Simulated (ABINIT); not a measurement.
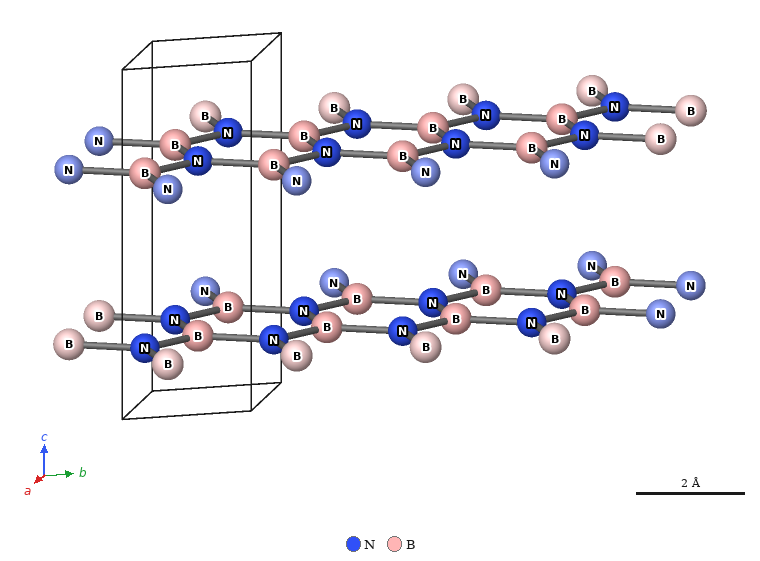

*The starting structure (ball-and-stick view of the cell of the calculation, repeated 2 × 4 × 1, seen slightly off an axis; neighbours outside the cell are drawn fainter). An atom can appear more than once, as a periodic image.*

Near neighbours in the periodic cell (some may lie outside the picture): N has 3 B at 1.44 Å; B has 3 N at 1.44 Å.

Run report: BN, geometry relaxation (part 1 of 3)

BN (4 atoms in the cell), computed with Kohn-Sham DFT of a periodic cell, PBE, JTH PAW PBE v2.0 (ABINIT 10.8.3).

The structure derives from an entry of the Crystallography Open Database. The run did not end well.

What the program printed
```
.Version 10.8.3 of ABINIT
 Symmetries : space group P6_3/m m c (#194); Bravais hP (primitive hexag.)
================================================================================
 Values of the parameters that define the memory need of the present run
     intxc =       0    ionmov =       2      iscf =      17    lmnmax =       8
     lnmax =       4     mgfft =      64  mpssoang =       2    mqgrid =    4224
     natom =       4  nloc_mem =       2    nspden =       1   nspinor =       1
    nsppol =       1      nsym =      24    n1xccc =       1    ntypat =       2
    occopt =       3   xclevel =       2
       mpw =        1948          nfft =       36864          nkpt =          57
 PAW method is used; the additional fine FFT grid is defined by:
   mgfftf=        90    nfftf =     92160
================================================================================
================================================================================

--------------------------------------------------------------------------------
------------- Echo of variables that govern the present computation ------------
--------------------------------------------------------------------------------
 -outvars: echo values of preprocessed input variables --------
            acell      1.0000000000E+00  1.0000000000E+00  1.0000000000E+00 Bohr
              amu      1.40067400E+01  1.08110000E+01
          chkprim           0
      chksymtnons           0
          dilatmx      1.08000000E+00
             ecut      2.60000000E+01 Hartree
           ecutsm      5.00000000E-01 Hartree
           enunit           2
           ionmov           2
                       outvar_i_n : Printing only first  50 k-points.
              ixc          11
                       outvar_i_n : Printing only first  50 k-points.
         kptrlatt       12    0    0      0   12    0      0    0    4
          kptrlen      5.01586226E+01
            natom           4
            nband          12
            ngfft          24      24      64
          ngfftdg          32      32      90
             nkpt          57
            nstep         100
             nsym          24
            ntime          60
           ntypat           2
                       prtocc : prtvol=0, do not print more k-points.
           occopt           3
          optcell           2
        pawecutdg      4.80000000E+01 Hartree
          pawovlp     -1.0000000000E+00
         pawxcdev           0
           prtden           0
        prtebands           0
           prteig           0
            prtwf           0
            rprim      4.7209893936E+00  0.0000000000E+00  0.0000000000E+00
                      -2.3604946968E+00  4.0884967459E+00  0.0000000000E+00
                       0.0000000000E+00  0.0000000000E+00  1.2539655645E+01
          spgroup         194
           tolmxf      2.00000000E-04
           tolsym      1.00000000E-06
           tolvrs      1.00000000E-09
           tsmear      1.83746611E-03 Hartree
            typat      1  1  2  2
           useylm           1
                       outvars : Printing only first  50 k-points.
           xangst      1.2491199992E+00  7.2117976777E-01  1.6589249989E+00
                      -2.4844460560E-16  1.4423595355E+00  4.9767749966E+00
                       1.2491199992E+00  7.2117976777E-01  4.9767749966E+00
                      -2.4844460560E-16  1.4423595355E+00  1.6589249989E+00
            xcart      2.3604946968E+00  1.3628322486E+00  3.1349139113E+00
                      -4.6949226205E-16  2.7256644973E+00  9.4047417339E+00
                       2.3604946968E+00  1.3628322486E+00  9.4047417339E+00
                      -4.6949226205E-16  2.7256644973E+00  3.1349139113E+00
             xred      6.6666666667E-01  3.3333333333E-01  2.5000000000E-01
                       3.3333333333E-01  6.6666666667E-01  7.5000000000E-01
                       6.6666666667E-01  3.3333333333E-01  7.5000000000E-01
                       3.3333333333E-01  6.6666666667E-01  2.5000000000E-01
            znucl        7.00000    5.00000

================================================================================

 chkinp: Checking input parameters for consistency.

================================================================================
== DATASET  1 ==================================================================

--- !DatasetInfo
iteration_state: {dtset: 1, }
dimensions: {natom: 4, nkpt: 57, mband: 12, nsppol: 1, nspinor: 1, nspden: 1, mpw: 1948, }
cutoff_energies: {ecut:  26.0, pawecutdg:  48.0, }
electrons: {nelect:   1.60000000E+01, charge:   0.00000000E+00, occopt:   3.00000000E+00, tsmear:   1.83746611E-03, }
meta: {optdriver: 0, ionmov: 2, optcell: 2, iscf: 17, paral_kgb: 0, }
...

 Exchange-correlation functional for the present dataset will be:
  GGA: Perdew-Burke-Ernzerhof functional - ixc=11
  J.P.Perdew, K.Burke, M.Ernzerhof, PRL 77, 3865 (1996)

 Real(R)+Recip(G) space primitive vectors, cartesian coordinates (Bohr,Bohr^-1):
 R(1)=  4.7209894  0.0000000  0.0000000  G(1)=  0.2118200  0.1222943  0.0000000
 R(2)= -2.3604947  4.0884967  0.0000000  G(2)=  0.0000000  0.2445887  0.0000000
 R(3)=  0.0000000  0.0000000 12.5396556  G(3)=  0.0000000  0.0000000  0.0797470
 Unit cell volume ucvol=  2.4203730E+02 bohr^3
 Angles (23,13,12)=  9.00000000E+01  9.00000000E+01  1.20000000E+02 degrees

 Coarse grid specifications (used for wave-functions):

 getcut: wavevector=  0.0000  0.0000  0.0000  ngfft=  24  24  64
         ecut(hartree)=     30.326   => boxcut(ratio)=   2.05070

 Fine grid specifications (used for densities):

 getcut: wavevector=  0.0000  0.0000  0.0000  ngfft=  32  32  90
         ecut(hartree)=     55.987   => boxcut(ratio)=   2.01237

--- Pseudopotential description ------------------------------------------------
- pspini: atom type   1  psp file is ./N.GGA_PBE-JTH.xml
 Pseudopotential format is: paw10
 basis_size (lnmax)=  4 (lmn_size=  8), orbitals=   0   0   1   1
 Spheres core radius: rc_sph= 1.20497474
 Shapefunction is SIN type: shapef(r)=[sin(pi*r/rshp)/(pi*r/rshp)]**2
 Radius for shape functions =  1.00243812
 Compensation charge density is not taken into account in XC energy/potential

- pspini: atom type   2  psp file is ./B.GGA_PBE-JTH.xml
 Pseudopotential format is: paw10
 basis_size (lnmax)=  4 (lmn_size=  8), orbitals=   0   0   1   1
 Spheres core radius: rc_sph= 1.70616958
 Shapefunction is SIN type: shapef(r)=[sin(pi*r/rshp)/(pi*r/rshp)]**2
 Radius for shape functions =  1.40269776
 Compensation charge density is not taken into account in XC energy/potential

   2.33230444E+02                                ecore*ucvol(ha*bohr**3)
--------------------------------------------------------------------------------

================================================================================

=== [ionmov= 2] Broyden-Fletcher-Goldfarb-Shanno method (forces)
================================================================================

--- Iteration: ( 1/60) Internal Cycle: (1/1)
--------------------------------------------------------------------------------

---SELF-CONSISTENT-FIELD CONVERGENCE--------------------------------------------

--- !BeginCycle
iteration_state: {dtset: 1, itime: 1, icycle: 1, }
solver: {iscf: 17, nstep: 100, nline: 4, wfoptalg: 10, }
tolerances: {tolvrs: 1.00E-09, }
...

     iter   Etot(hartree)      deltaE(h)  residm     nres2
 ETOT  1  -26.055693077740    -2.606E+01 6.168E-02 5.591E+01
 ETOT  2  -25.979776562236     7.592E-02 2.883E-02 1.105E+01
 ETOT  3  -25.967554393857     1.222E-02 9.483E-03 1.040E+00
 ETOT  4  -25.965606071752     1.948E-03 2.036E-03 4.014E-02
 ETOT  5  -25.965818849578    -2.128E-04 1.333E-03 1.037E-02
 ETOT  6  -25.965869049446    -5.020E-05 1.766E-03 3.076E-04
 ETOT  7  -25.965872689551    -3.640E-06 2.960E-04 2.460E-05
 ETOT  8  -25.965872702779    -1.323E-08 3.353E-04 7.222E-07
 ETOT  9  -25.965872709410    -6.630E-09 7.964E-05 5.410E-08
 ETOT 10  -25.965872709449    -3.988E-11 9.246E-05 1.434E-09
 ETOT 11  -25.965872709451    -1.979E-12 5.218E-05 9.722E-11

 At SCF step   11       nres2   =  9.72E-11 < tolvrs=  1.00E-09 =>converged.

 Cartesian components of stress tensor (hartree/bohr^3)
  sigma(1 1)= -2.21688487E-04  sigma(3 2)=  0.00000000E+00
  sigma(2 2)= -2.21688487E-04  sigma(3 1)=  0.00000000E+00
  sigma(3 3)= -1.09429517E-04  sigma(2 1)=  0.00000000E+00

--- !ResultsGS
iteration_state: {dtset: 1, itime: 1, icycle: 1, }
comment   : Summary of ground state results
lattice_vectors:
- [  4.7209894,   0.0000000,   0.0000000, ]
- [ -2.3604947,   4.0884967,   0.0000000, ]
- [  0.0000000,   0.0000000,  12.5396556, ]
lattice_lengths: [   4.72099,    4.72099,   12.53966, ]
lattice_angles: [ 90.000,  90.000, 120.000, ] # degrees, (23, 13, 12)
lattice_volume:   2.4203730E+02
convergence: {deltae: -1.979E-12, res2:  9.722E-11, residm:  5.218E-05, diffor: null, }
etotal    :  -2.59658727E+01
entropy   :   0.00000000E+00
fermie    :   1.89546789E-01
cartesian_stress_tensor: # hartree/bohr^3
- [ -2.21688487E-04,   0.00000000E+00,   0.00000000E+00, ]
- [  0.00000000E+00,  -2.21688487E-04,   0.00000000E+00, ]
- [  0.00000000E+00,   0.00000000E+00,  -1.09429517E-04, ]
pressure_GPa:   5.4214E+00
xred      :
- [  6.6667E-01,   3.3333E-01,   2.5000E-01,  N]
- [  3.3333E-01,   6.6667E-01,   7.5000E-01,  N]
- [  6.6667E-01,   3.3333E-01,   7.5000E-01,  B]
- [  3.3333E-01,   6.6667E-01,   2.5000E-01,  B]
cartesian_forces: # hartree/bohr
- [ -1.42589032E-28,   4.93942895E-29,  -0.00000000E+00, ]
- [  1.99624644E-28,  -1.64647632E-29,  -0.00000000E+00, ]
- [  8.55534190E-29,  -2.14041921E-28,  -0.00000000E+00, ]
- [ -1.42589032E-28,   1.81112395E-28,  -0.00000000E+00, ]
force_length_stats: {min:   1.50902047E-28, max:   2.30506684E-28, mean:   2.03054476E-28, }
...

 Integrated electronic density in atomic spheres:
 ------------------------------------------------
 Atom  Sphere_radius  Integrated_density
    1        1.20497          2.71178553
    2        1.20497          2.71178553
    3        1.70617          2.24081013
    4        1.70617          2.24081013

---OUTPUT-----------------------------------------------------------------------

 Cartesian coordinates (xcart) [bohr]
  2.36049469680000E+00  1.36283224863333E+00  3.13491391130000E+00
 -4.69492262045179E-16  2.72566449726667E+00  9.40474173390000E+00
  2.36049469680000E+00  1.36283224863333E+00  9.40474173390000E+00
 -4.69492262045179E-16  2.72566449726667E+00  3.13491391130000E+00
 Reduced coordinates (xred)
  6.66666666666666E-01  3.33333333333333E-01  2.50000000000000E-01
  3.33333333333333E-01  6.66666666666666E-01  7.50000000000000E-01
  6.66666666666666E-01  3.33333333333333E-01  7.50000000000000E-01
  3.33333333333333E-01  6.66666666666666E-01  2.50000000000000E-01
 Cartesian forces (fcart) [Ha/bohr]; max,rms= 2.14042E-28 1.18729E-28 (free atoms)
 -1.42589031591803E-28  4.93942894632595E-29 -0.00000000000000E+00
  1.99624644228524E-28 -1.64647631544198E-29 -0.00000000000000E+00
  8.55534189550817E-29 -2.14041921007458E-28 -0.00000000000000E+00
 -1.42589031591803E-28  1.81112394698618E-28 -0.00000000000000E+00
 Gradient of E wrt nuclear positions in reduced coordinates (gred)
  6.73161305788597E-28 -5.38529044630877E-28 -0.00000000000000E+00
 -9.42425828104035E-28  5.38529044630877E-28 -0.00000000000000E+00
 -4.03896783473158E-28  1.07705808926175E-27 -0.00000000000000E+00
  6.73161305788597E-28 -1.07705808926175E-27 -0.00000000000000E+00
 Scale of Primitive Cell (acell) [bohr]
  1.00000000000000E+00  1.00000000000000E+00  1.00000000000000E+00
 Real space primitive translations (rprimd) [bohr]
  4.72098939360000E+00  0.00000000000000E+00  0.00000000000000E+00
 -2.36049469680000E+00  4.08849674590000E+00  0.00000000000000E+00
  0.00000000000000E+00  0.00000000000000E+00  1.25396556452000E+01
 Unitary Cell Volume (ucvol) [Bohr^3]=  2.42037295505269E+02
 Angles (23,13,12)= [degrees]
  9.00000000000000E+01  9.00000000000000E+01  1.19999999999724E+02
 Lengths [Bohr]
  4.72098939360000E+00  4.72098939363941E+00  1.25396556452000E+01
 Stress tensor in cartesian coordinates (strten) [Ha/bohr^3]
 -2.21688487370127E-04  0.00000000000000E+00  0.00000000000000E+00
  0.00000000000000E+00 -2.21688487453821E-04  0.00000000000000E+00
  0.00000000000000E+00  0.00000000000000E+00 -1.09429516999920E-04
 Total energy (etotal) [Ha]= -2.59658727094514E+01

--- Iteration: ( 2/60) Internal Cycle: (1/1)
--------------------------------------------------------------------------------

---SELF-CONSISTENT-FIELD CONVERGENCE--------------------------------------------

--- !BeginCycle
iteration_state: {dtset: 1, itime: 2, icycle: 1, }
solver: {iscf: 17, nstep: 100, nline: 4, wfoptalg: 10, }
tolerances: {tolvrs: 1.00E-09, }
...

     iter   Etot(hartree)      deltaE(h)  residm     nres2
 ETOT  1  -25.968983985394    -2.597E+01 5.376E-05 8.872E-01
 ETOT  2  -25.966582599745     2.401E-03 1.153E-04 2.922E-01
 ETOT  3  -25.966241664291     3.409E-04 3.640E-05 1.720E-02
 ETOT  4  -25.966239269884     2.394E-06 6.161E-05 2.230E-03
 ETOT  5  -25.966248821756    -9.552E-06 2.265E-05 4.052E-04
 ETOT  6  -25.966252362727    -3.541E-06 4.618E-05 8.635E-06
 ETOT  7  -25.966252413973    -5.125E-08 1.779E-05 1.643E-07
 ETOT  8  -25.966252415906    -1.934E-09 3.772E-05 2.317E-09
 ETOT  9  -25.966252415955    -4.881E-11 2.072E-05 7.431E-11

 At SCF step    9       nres2   =  7.43E-11 < tolvrs=  1.00E-09 =>converged.

 Cartesian components of stress tensor (hartree/bohr^3)
  sigma(1 1)=  2.37344615E-05  sigma(3 2)=  0.00000000E+00
  sigma(2 2)=  2.37344614E-05  sigma(3 1)=  0.00000000E+00
  sigma(3 3)= -1.03872688E-04  sigma(2 1)=  0.00000000E+00
```

Command: `abinit run.abi > log 2>&1`.
